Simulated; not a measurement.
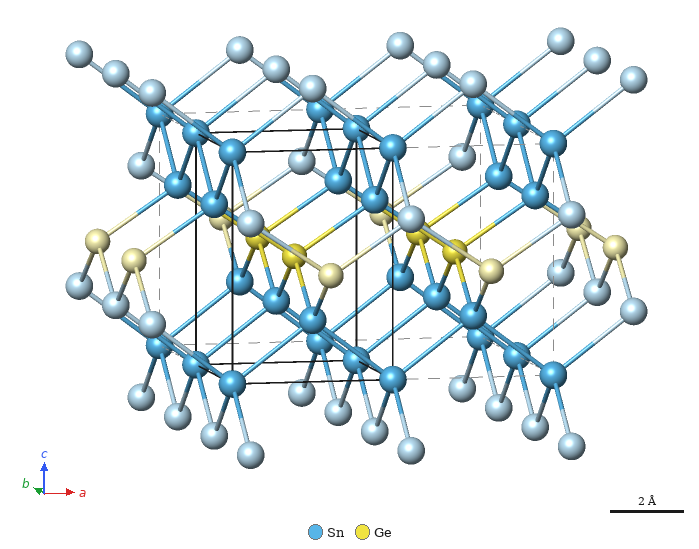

Drawn in the ball-and-stick manner and seen slightly off an axis. Solid lines give the conventional unit cell, repeated here 2×2×1 times. Every bond is drawn to its end, so some atoms lie outside the box, in fainter colours.

- The solid is Sn3Ge.
- It takes space group P-4m2 (No. 115) on a primitive tetragonal lattice.
- There are 4 atoms in the cell: 3 Sn, 1 Ge.
- The neighbours of Ge are four Sn in a tetrahedral arrangement at about 2.7 Å. Sn takes two kinds of site: 1a with four Sn in a tetrahedral arrangement at about 2.9 Å; 2g with two Sn and two Ge in a tetrahedral arrangement (about 2.9 Å to Sn, 2.7 Å to Ge).
- The bonds build a three-dimensional framework.

It goes back to a structure listed in the Materials Project, with elements exchanged, so it need not be a known form of the compound. The geometry was optimised with DFT PBE, scalar-relativistic, plane waves, PAW.

Timing: the PBE cell relaxation behind this (4 atoms in its input) took 3.6 min of wall time on one thread of Arm Neoverse V2, with a peak memory of 0.61 GiB. The host was shared, so the time is rough. The program was a development build.
